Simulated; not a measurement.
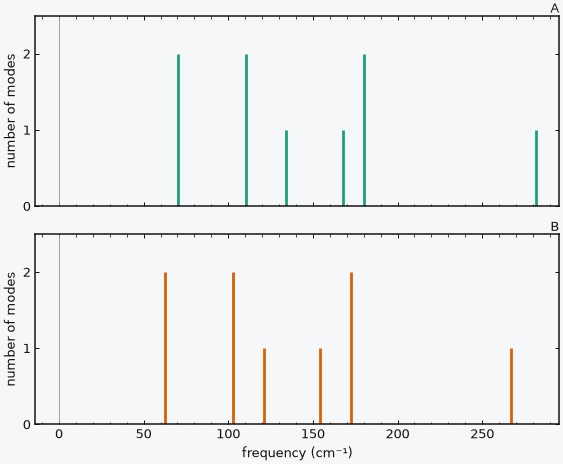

The figure compares two calculations of the zone-centre optical phonon frequencies (the three acoustic modes are left out). The first is for TiCd, space group P4/nmm (No. 129).

Starting cell:
```yaml
crystal:
  lattice:
    - [2.84586, 0.00000, 0.00000]
    - [0.00000, 2.84586, 0.00000]
    - [0.00000, 0.00000, 8.82138]
  atoms:
    - { symbol: Ti, position: [0.00000, 0.50000, 0.61070] }
    - { symbol: Ti, position: [0.50000, 0.00000, 0.38930] }
    - { symbol: Cd, position: [0.00000, 0.50000, 0.13348] }
    - { symbol: Cd, position: [0.50000, 0.00000, 0.86652] }
```

How it was computed, with an electronic-structure code: harmonic phonon frequencies at the zone centre with atoms at rest in the given cell, without the long-range term of polar modes, the three translations left out, imaginary frequencies are negative; plane waves with PAW datasets, Γ-centred k mesh. Level: LDA, no spin polarisation.

wave cutoff 420 eV; k mesh 14×14×6; occupations Fermi–Dirac; smearing width 0.15 eV; volume relative to the relaxed cell 1.02; phonon method linear response.

In the second, the cell is compressed by 3.7 % in volume, to 17.20 Å³/atom, with its shape relaxed.

### Which of A and B is the second calculation, and what did the change do?

A. The highest mode rises from 266.9 to 281.5 cm⁻¹ (+5.5 %) and the lowest optical mode rises from 62.8 to 70.2 cm⁻¹ (+12 %). The shift of the highest mode amounts to a Grüneisen parameter of 1.41.

For both, limits of the calculation: metal sensitive to the k mesh.

Time and hardware: of two timed runs behind this (LDA phonon), the shorter needed 98 s of wall time and the longer 1.7 min, on one thread of AMD EPYC 9R45 (Zen 5). Launch command: `dft run input.yaml --threads 1 --pin off --max-ram 3072MiB --backend cpu --events-out ev --progress --plain --runs-dir out`. The hosts were shared, and the program was a development build.
